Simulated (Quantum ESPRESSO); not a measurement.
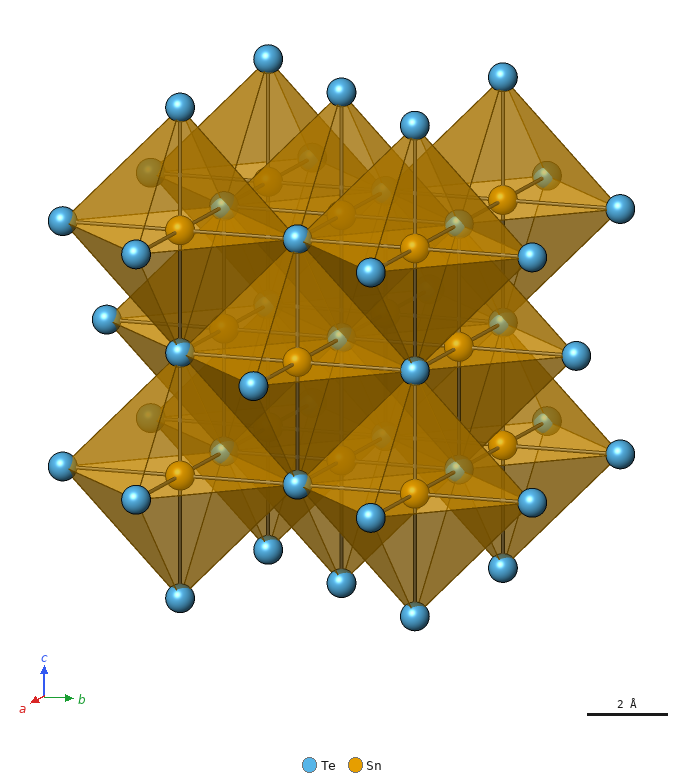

The structure as given in the input (polyhedral view of the cell 4 times as large as that of the calculation, set on its symmetry axes, seen slightly off an axis; polyhedra are completed across the faces of the cell).

# Band-structure run of SnTe

The run: band-structure run of SnTe (Fm-3m, 2 atoms in the cell). Method and program: Kohn-Sham DFT of a periodic cell, LDA, PseudoDojo 0.4.1 SR LDA standard, no spin polarisation (Quantum ESPRESSO 7.5).

The structure derives from an entry of the Crystallography Open Database.

## What the program printed
```
This program is part of the open-source Quantum ESPRESSO suite
     for quantum simulation of materials; please cite
         "P. Giannozzi et al., J. Phys.:Condens. Matter 21 395502 (2009);
         "P. Giannozzi et al., J. Phys.:Condens. Matter 29 465901 (2017);
         "P. Giannozzi et al., J. Chem. Phys. 152 154105 (2020);
          URL
     in publications or presentations arising from this work. More details at

     Message from routine setup:
     using ibrav=0 with symmetry is DISCOURAGED, use correct ibrav instead

     G-vector sticks info
     --------------------
     sticks:   dense  smooth     PW     G-vecs:    dense   smooth      PW
     Sum        1555    1555    439                40821    40821    6231

     Using Slab Decomposition

     bravais-lattice index     =            0
     lattice parameter (alat)  =       8.4206  a.u.
     unit-cell volume          =     422.1918 (a.u.)^3
     number of atoms/cell      =            2
     number of atomic types    =            2
     number of electrons       =        30.00
     number of Kohn-Sham states=           22
     kinetic-energy cutoff     =      80.0000  Ry
     charge density cutoff     =     320.0000  Ry
     scf convergence threshold =      4.0E-10
     mixing beta               =       0.5000
     number of iterations used =            8  plain     mixing
     Exchange-correlation= SLA  PW   NOGX NOGC
                           (   1   4   0   0   0   0   0)

     celldm(1)=   8.420572  celldm(2)=   0.000000  celldm(3)=   0.000000
     celldm(4)=   0.000000  celldm(5)=   0.000000  celldm(6)=   0.000000

     crystal axes: (cart. coord. in units of alat)
               a(1) = (   0.000000   0.707107   0.707107 )
               a(2) = (   0.707107   0.000000   0.707107 )
               a(3) = (   0.707107   0.707107   0.000000 )

     reciprocal axes: (cart. coord. in units 2 pi/alat)
               b(1) = ( -0.707107  0.707107  0.707107 )
               b(2) = (  0.707107 -0.707107  0.707107 )
               b(3) = (  0.707107  0.707107 -0.707107 )

     PseudoPot. # 1 for Te read from file:
     Te.upf
     Pseudo is Norm-conserving + core correction, Zval = 16.0
     Generated using ONCVPSP code by D. R. Hamann
     Using radial grid of 1278 points,  6 beta functions with:
                l(1) =   0
                l(2) =   0
                l(3) =   1
                l(4) =   1
                l(5) =   2
                l(6) =   2

     PseudoPot. # 2 for Sn read from file:
     Sn.upf
     Pseudo is Norm-conserving + core correction, Zval = 14.0
     Generated using ONCVPSP code by D. R. Hamann
     Using radial grid of 1608 points,  6 beta functions with:
                l(1) =   0
                l(2) =   0
                l(3) =   1
                l(4) =   1
                l(5) =   2
                l(6) =   2

     atomic species   valence    mass     pseudopotential
     Te               16.00   127.60000     Te( 1.00)
     Sn               14.00   118.71000     Sn( 1.00)

     48 Sym. Ops., with inversion, found

   Cartesian axes

     site n.     atom                  positions (alat units)
         1        Te     tau(   1) = (   0.7071068   0.7071068   0.7071068  )
         2        Sn     tau(   2) = (   0.0000000   0.0000000   0.0000000  )

     number of k points=    20  Fermi-Dirac smearing, width (Ry)=  0.0037
                       cart. coord. in units 2pi/alat
        k(    1) = (   0.0000000   0.0000000   0.0000000), wk =   0.0058309
        k(    2) = (   0.1010153   0.1010153  -0.1010153), wk =   0.0466472
        k(    3) = (   0.2020305   0.2020305  -0.2020305), wk =   0.0466472
        k(    4) = (   0.3030458   0.3030458  -0.3030458), wk =   0.0466472
        k(    5) = (   0.2020305  -0.0000000   0.0000000), wk =   0.0349854
        k(    6) = (   0.3030458   0.1010153  -0.1010153), wk =   0.1399417
        k(    7) = (   0.4040610   0.2020305  -0.2020305), wk =   0.1399417
        k(    8) = (  -0.2020305  -0.4040610   0.4040610), wk =   0.1399417
        k(    9) = (  -0.1010153  -0.3030458   0.3030458), wk =   0.1399417
        k(   10) = (  -0.0000000  -0.2020305   0.2020305), wk =   0.0699708
        k(   11) = (   0.4040610  -0.0000000   0.0000000), wk =   0.0349854
        k(   12) = (   0.5050763   0.1010153  -0.1010153), wk =   0.1399417
        k(   13) = (  -0.1010153  -0.5050763   0.5050763), wk =   0.1399417
        k(   14) = (   0.0000000  -0.4040610   0.4040610), wk =   0.0699708
        k(   15) = (   0.6060915  -0.0000000   0.0000000), wk =   0.0349854
        k(   16) = (  -0.0000000  -0.6060915   0.6060915), wk =   0.0699708
        k(   17) = (   0.4040610   0.2020305   0.0000000), wk =   0.1399417
        k(   18) = (  -0.2020305  -0.4040610   0.6060915), wk =   0.2798834
        k(   19) = (  -0.1010153  -0.5050763   0.7071068), wk =   0.1399417
        k(   20) = (   0.0000000  -0.4040610   0.6060915), wk =   0.1399417

     Dense  grid:    40821 G-vectors     FFT dimensions: (  48,  48,  48)

     Initial potential from superposition of free atoms

     starting charge      29.9986, renormalised to      30.0000
     Starting wfcs are   18 randomized atomic wfcs +    4 random wfcs

     Self-consistent Calculation

     iteration #  1     ecut=    80.00 Ry     beta= 0.50
     Davidson diagonalization with overlap
     ethr =  1.00E-02,  avg # of iterations =  4.4

     Threshold (ethr) on eigenvalues was too large:
     Diagonalizing with lowered threshold

     Davidson diagonalization with overlap
     ethr =  5.32E-05,  avg # of iterations =  5.2

     total energy              =    -366.45929774 Ry
     estimated scf accuracy    <       0.01588448 Ry

     iteration #  2     ecut=    80.00 Ry     beta= 0.50
     Davidson diagonalization with overlap
     ethr =  5.29E-05,  avg # of iterations =  2.0

     total energy              =    -366.46245809 Ry
     estimated scf accuracy    <       0.00153385 Ry

     iteration #  3     ecut=    80.00 Ry     beta= 0.50
     Davidson diagonalization with overlap
     ethr =  5.11E-06,  avg # of iterations =  2.6

     total energy              =    -366.46263385 Ry
     estimated scf accuracy    <       0.00026502 Ry

     iteration #  4     ecut=    80.00 Ry     beta= 0.50
     Davidson diagonalization with overlap
     ethr =  8.83E-07,  avg # of iterations =  1.4

     total energy              =    -366.46264135 Ry
     estimated scf accuracy    <       0.00000586 Ry

     iteration #  5     ecut=    80.00 Ry     beta= 0.50
     Davidson diagonalization with overlap
     ethr =  1.95E-08,  avg # of iterations =  2.0

     total energy              =    -366.46264225 Ry
     estimated scf accuracy    <       0.00000025 Ry

     iteration #  6     ecut=    80.00 Ry     beta= 0.50
     Davidson diagonalization with overlap
     ethr =  8.41E-10,  avg # of iterations =  2.5

     total energy              =    -366.46264230 Ry
     estimated scf accuracy    <          5.1E-09 Ry

     iteration #  7     ecut=    80.00 Ry     beta= 0.50
     Davidson diagonalization with overlap
     ethr =  1.69E-11,  avg # of iterations =  3.4

     total energy              =    -366.46264230 Ry
     estimated scf accuracy    <          5.0E-10 Ry

     iteration #  8     ecut=    80.00 Ry     beta= 0.50
     Davidson diagonalization with overlap
     ethr =  1.66E-12,  avg # of iterations =  2.0

     End of self-consistent calculation

          k = 0.0000 0.0000 0.0000 (  5029 PWs)   bands (ev):

   -27.3421 -27.3421 -27.3374 -27.3374 -27.3374 -12.1431 -12.1431 -12.1355
   -12.1355 -12.1355  -3.2245   4.7670   7.5121   7.5121   7.5121  12.9400
    12.9400  12.9400  14.4628  14.4628  14.4628  16.6509

          k = 0.1010 0.1010-0.1010 (  5065 PWs)   bands (ev):

   -27.3421 -27.3421 -27.3373 -27.3372 -27.3372 -12.1441 -12.1441 -12.1352
   -12.1344 -12.1344  -3.0547   3.9385   7.5433   7.5433   8.0655  12.1206
    12.1206  12.1398  14.3959  14.8860  14.8861  17.8644

          k = 0.2020 0.2020-0.2020 (  5096 PWs)   bands (ev):

   -27.3420 -27.3420 -27.3371 -27.3369 -27.3369 -12.1467 -12.1467 -12.1346
   -12.1315 -12.1315  -2.5903   2.5113   7.6577   7.6577   8.7772  10.8990
    10.8990  10.9337  15.0671  16.0551  16.0551  20.3114

          k = 0.3030 0.3030-0.3030 (  5090 PWs)   bands (ev):

   -27.3419 -27.3419 -27.3370 -27.3367 -27.3367 -12.1489 -12.1489 -12.1341
   -12.1290 -12.1290  -2.0591   1.4092   7.8236   7.8236   9.3187   9.9864
    10.0915  10.0915  16.6961  17.8531  17.8531  19.1880

          k = 0.2020-0.0000 0.0000 (  5077 PWs)   bands (ev):

   -27.3421 -27.3420 -27.3374 -27.3371 -27.3371 -12.1464 -12.1422 -12.1362
   -12.1336 -12.1336  -2.9989   3.8993   7.1288   7.1288   8.7725  10.7124
    13.0553  13.0553  13.4978  15.5661  15.5661  16.8974

          k = 0.3030 0.1010-0.1010 (  5103 PWs)   bands (ev):

   -27.3421 -27.3419 -27.3374 -27.3369 -27.3368 -12.1496 -12.1430 -12.1360
   -12.1315 -12.1309  -2.6339   2.9411   6.9296   7.0555   8.4495  10.6655
    12.4721  12.5034  13.5776  16.5401  16.7708  18.3651

          k = 0.4041 0.2020-0.2020 (  5112 PWs)   bands (ev):

   -27.3420 -27.3418 -27.3371 -27.3367 -27.3366 -12.1514 -12.1457 -12.1345
   -12.1300 -12.1284  -2.1071   1.8235   6.8983   7.0417   7.9798  11.0268
    11.4190  11.9145  14.6587  18.0124  18.5160  19.1732

          k =-0.2020-0.4041 0.4041 (  5094 PWs)   bands (ev):

   -27.3420 -27.3419 -27.3369 -27.3367 -27.3366 -12.1506 -12.1480 -12.1332
   -12.1294 -12.1284  -1.8828   1.4130   6.4278   7.4577   8.3958  10.5745
    10.6096  12.2456  16.4229  17.1094  17.7038  19.9157

          k =-0.1010-0.3030 0.3030 (  5112 PWs)   bands (ev):

   -27.3420 -27.3419 -27.3370 -27.3368 -27.3368 -12.1482 -12.1476 -12.1338
   -12.1307 -12.1300  -2.2811   2.0928   6.2943   7.9504   9.1623  10.0982
    10.2218  12.8537  15.1644  15.9752  18.5181  18.8133

          k =-0.0000-0.2020 0.2020 (  5076 PWs)   bands (ev):

   -27.3420 -27.3420 -27.3372 -27.3371 -27.3370 -12.1465 -12.1446 -12.1349
   -12.1334 -12.1320  -2.7858   3.1670   6.7098   7.9568   8.9361  10.7273
    10.8196  13.0443  14.4787  15.0095  16.5299  17.4099

          k = 0.4041-0.0000 0.0000 (  5089 PWs)   bands (ev):

   -27.3422 -27.3418 -27.3376 -27.3366 -27.3366 -12.1543 -12.1402 -12.1379
   -12.1290 -12.1290  -2.3973   3.0030   6.4306   6.4306   6.8766  12.3453
    12.4497  13.6463  13.6463  17.6188  18.0729  18.0732

          k = 0.5051 0.1010-0.1010 (  5091 PWs)   bands (ev):

   -27.3423 -27.3417 -27.3375 -27.3364 -27.3364 -12.1569 -12.1410 -12.1374
   -12.1275 -12.1268  -1.9855   2.4556   5.5769   6.3136   6.6168  12.5307
    13.2148  13.3067  13.8647  19.0018  19.0913  19.5740

          k =-0.1010-0.5051 0.5051 (  5110 PWs)   bands (ev):

   -27.3422 -27.3417 -27.3372 -27.3365 -27.3364 -12.1555 -12.1439 -12.1346
   -12.1284 -12.1267  -1.6962   1.8850   4.9644   6.6108   7.1917  12.1294
    12.2761  14.2383  14.3934  17.4950  18.1744  20.5444

          k = 0.0000-0.4041 0.4041 (  5112 PWs)   bands (ev):

   -27.3421 -27.3418 -27.3369 -27.3368 -27.3366 -12.1514 -12.1469 -12.1313
   -12.1312 -12.1287  -1.8615   1.8174   5.1904   7.2718   8.0644  10.9909
    11.2964  14.1089  16.1360  16.4087  16.6579  19.0846

          k = 0.6061-0.0000 0.0000 (  5093 PWs)   bands (ev):

   -27.3425 -27.3416 -27.3377 -27.3362 -27.3362 -12.1610 -12.1392 -12.1386
   -12.1251 -12.1251  -1.7703   2.8986   4.5488   5.9721   5.9721  11.9026
    14.3591  14.3591  15.2792  18.6379  19.6635  20.9858

          k =-0.0000-0.6061 0.6061 (  5104 PWs)   bands (ev):

   -27.3424 -27.3416 -27.3375 -27.3362 -27.3362 -12.1603 -12.1400 -12.1381
   -12.1256 -12.1251  -1.6363   2.6261   4.2015   6.0749   6.3114  12.3425
    13.6855  13.9573  15.6203  18.9087  19.4131  19.9526

          k = 0.4041 0.2020 0.0000 (  5091 PWs)   bands (ev):

   -27.3421 -27.3418 -27.3373 -27.3367 -27.3366 -12.1525 -12.1435 -12.1357
   -12.1293 -12.1291  -2.2324   2.3805   5.9716   6.8861   7.9753  11.1970
    11.9964  13.1777  14.1930  17.3097  18.1159  18.9702

          k =-0.2020-0.4041 0.6061 (  5099 PWs)   bands (ev):

   -27.3421 -27.3418 -27.3370 -27.3367 -27.3364 -12.1534 -12.1454 -12.1334
   -12.1302 -12.1271  -1.8096   1.8032   5.6071   6.0853   8.5697  10.3269
    12.8237  13.5878  14.8872  16.7492  18.5873  19.8094

          k =-0.1010-0.5051 0.7071 (  5116 PWs)   bands (ev):

   -27.3423 -27.3416 -27.3374 -27.3364 -27.3362 -12.1581 -12.1416 -12.1366
   -12.1277 -12.1251  -1.6959   2.3444   4.7422   5.4976   7.4035  12.0564
    12.8619  14.7102  14.8090  17.5770  19.4644  20.5037

          k = 0.0000-0.4041 0.6061 (  5115 PWs)   bands (ev):

   -27.3423 -27.3417 -27.3370 -27.3367 -27.3362 -12.1559 -12.1440 -12.1335
   -12.1305 -12.1252  -1.6087   2.0628   4.6994   5.4130   8.3959  10.7781
    13.7486  14.6449  14.8921  16.1177  19.6507  20.2784

     the Fermi energy is     9.6439 ev

!    total energy              =    -366.46264230 Ry
     estimated scf accuracy    <          4.3E-11 Ry
     smearing contrib. (-TS)   =      -0.00000482 Ry
     internal energy E=F+TS    =    -366.46263748 Ry

     The total energy is F=E-TS. E is the sum of the following terms:
     one-electron contribution =    -148.25711481 Ry
     hartree contribution      =      88.71855382 Ry
     xc contribution           =     -91.90448885 Ry
     ewald contribution        =    -215.01958764 Ry

     convergence has been achieved in   8 iterations

     Forces acting on atoms (cartesian axes, Ry/au):

     atom    1 type  1   force =    -0.00000000    0.00000000    0.00000000
     atom    2 type  2   force =     0.00000000   -0.00000000    0.00000000

     Total force =     0.000000     Total SCF correction =     0.000000

     Computing stress (Cartesian axis) and pressure

          total   stress  (Ry/bohr**3)                   (kbar)     P=      -15.53
  -0.00010557   0.00000000   0.00000000          -15.53        0.00        0.00
   0.00000000  -0.00010557  -0.00000000            0.00      -15.53       -0.00
   0.00000000  -0.00000000  -0.00010557            0.00       -0.00      -15.53

=------------------------------------------------------------------------------=
   JOB DONE.
=------------------------------------------------------------------------------=
```

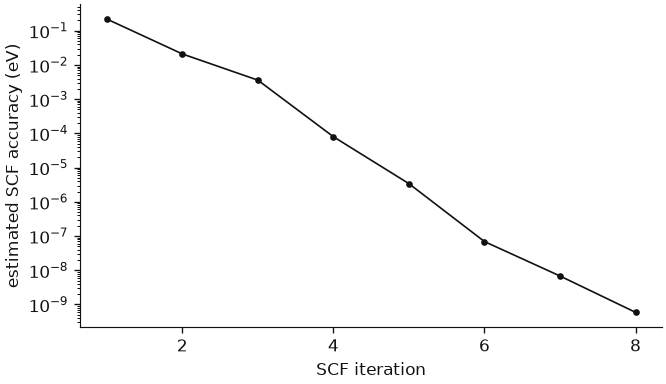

Convergence of the self-consistent field: estimated SCF accuracy against the iteration. The field takes 8 iterations in all.

The run was set up as follows.

## Input
```
&CONTROL
  calculation = 'scf'
  prefix = 'pwscf'
  outdir = './tmp'
  pseudo_dir = './pseudo'
  tprnfor = .true.
  tstress = .true.
  disk_io = 'low'
/
&SYSTEM
  ibrav = 0
  nat = 2
  ntyp = 2
  ecutwfc = 80
  nbnd = 22
  occupations = 'smearing'
  smearing = 'fd'
  degauss = 0.00367493
/
&ELECTRONS
  conv_thr = 4d-10
  electron_maxstep = 120
  mixing_beta = 0.5
/
ATOMIC_SPECIES
Te   127.6000 Te.upf
Sn   118.7100 Sn.upf
CELL_PARAMETERS angstrom
   0.0000000000    3.1508500000    3.1508500000
   3.1508500000    0.0000000000    3.1508500000
   3.1508500000    3.1508500000    0.0000000000
ATOMIC_POSITIONS angstrom
Te     3.1508500000    3.1508500000    3.1508500000
Sn     0.0000000000    0.0000000000    0.0000000000
K_POINTS automatic
7 7 7 0 0 0
```

## File bands.in
```
&CONTROL
  calculation = 'bands'
  prefix = 'pwscf'
  outdir = './tmp'
  pseudo_dir = './pseudo'
  disk_io = 'low'
  verbosity = 'high'
/
&SYSTEM
  ibrav = 0
  nat = 2
  ntyp = 2
  ecutwfc = 80
  nbnd = 22
  occupations = 'smearing'
  smearing = 'fd'
  degauss = 0.00367493
/
&ELECTRONS
  conv_thr = 1d-08
  electron_maxstep = 120
  mixing_beta = 0.5
  diago_full_acc = .true.
/
ATOMIC_SPECIES
Te   127.6000 Te.upf
Sn   118.7100 Sn.upf
CELL_PARAMETERS angstrom
   0.0000000000    3.1508500000    3.1508500000
   3.1508500000    0.0000000000    3.1508500000
   3.1508500000    3.1508500000    0.0000000000
ATOMIC_POSITIONS angstrom
Te     3.1508500000    3.1508500000    3.1508500000
Sn     0.0000000000    0.0000000000    0.0000000000
K_POINTS crystal
60
 0.0000000000  0.0000000000  0.0000000000 1
 0.0625000000  0.0000000000  0.0625000000 1
 0.1250000000  0.0000000000  0.1250000000 1
 0.1875000000  0.0000000000  0.1875000000 1
 0.2500000000  0.0000000000  0.2500000000 1
 0.3125000000  0.0000000000  0.3125000000 1
 0.3750000000  0.0000000000  0.3750000000 1
 0.4375000000  0.0000000000  0.4375000000 1
 0.5000000000  0.0000000000  0.5000000000 1
 0.5000000000  0.0625000000  0.5625000000 1
 0.5000000000  0.1250000000  0.6250000000 1
 0.5000000000  0.1875000000  0.6875000000 1
 0.5000000000  0.2500000000  0.7500000000 1
 0.4375000000  0.3125000000  0.7500000000 1
 0.3750000000  0.3750000000  0.7500000000 1
 0.3375000000  0.3375000000  0.6750000000 1
 0.3000000000  0.3000000000  0.6000000000 1
 0.2625000000  0.2625000000  0.5250000000 1
 0.2250000000  0.2250000000  0.4500000000 1
 0.1875000000  0.1875000000  0.3750000000 1
 0.1500000000  0.1500000000  0.3000000000 1
 0.1125000000  0.1125000000  0.2250000000 1
 0.0750000000  0.0750000000  0.1500000000 1
 0.0375000000  0.0375000000  0.0750000000 1
 0.0000000000  0.0000000000  0.0000000000 1
 0.0625000000  0.0625000000  0.0625000000 1
 0.1250000000  0.1250000000  0.1250000000 1
 0.1875000000  0.1875000000  0.1875000000 1
 0.2500000000  0.2500000000  0.2500000000 1
 0.3125000000  0.3125000000  0.3125000000 1
 0.3750000000  0.3750000000  0.3750000000 1
 0.4375000000  0.4375000000  0.4375000000 1
 0.5000000000  0.5000000000  0.5000000000 1
 0.5250000000  0.4500000000  0.5250000000 1
 0.5500000000  0.4000000000  0.5500000000 1
 0.5750000000  0.3500000000  0.5750000000 1
 0.6000000000  0.3000000000  0.6000000000 1
 0.6250000000  0.2500000000  0.6250000000 1
 0.5833333333  0.2500000000  0.6666666667 1
 0.5416666667  0.2500000000  0.7083333333 1
 0.5000000000  0.2500000000  0.7500000000 1
 0.5000000000  0.2857142857  0.7142857143 1
 0.5000000000  0.3214285714  0.6785714286 1
 0.5000000000  0.3571428571  0.6428571429 1
 0.5000000000  0.3928571429  0.6071428571 1
 0.5000000000  0.4285714286  0.5714285714 1
 0.5000000000  0.4642857143  0.5357142857 1
 0.5000000000  0.5000000000  0.5000000000 1
 0.4821428571  0.4821428571  0.5357142857 1
 0.4642857143  0.4642857143  0.5714285714 1
 0.4464285714  0.4464285714  0.6071428571 1
 0.4285714286  0.4285714286  0.6428571429 1
 0.4107142857  0.4107142857  0.6785714286 1
 0.3928571429  0.3928571429  0.7142857143 1
 0.3750000000  0.3750000000  0.7500000000 1
 0.6250000000  0.2500000000  0.6250000000 1
 0.5937500000  0.1875000000  0.5937500000 1
 0.5625000000  0.1250000000  0.5625000000 1
 0.5312500000  0.0625000000  0.5312500000 1
 0.5000000000  0.0000000000  0.5000000000 1
```

Launched with:
```bash
OMP_NUM_THREADS=1 pw.x -in pw.in > pw.out
OMP_NUM_THREADS=1 pw.x -in bands.in > bands.out
```

## Summary

- outcome: converged
- space group (tolerance 0.01 Å): Fm-3m (225)
- electrons treated: 30
- free energy: −4985.9783 eV
- Fermi energy: 9.644 eV
- gap on the k-point mesh: 0.67 eV
- gap on the band path: 0.11 eV
- pressure: −1.55 GPa
- largest force (length of the vector): under 0.001 eV/Å
- hardware: 1 thread of Arm Neoverse V1, 24 GiB of memory available, shared host
- wall time: 90 s
- peak memory: 0.14 GiB
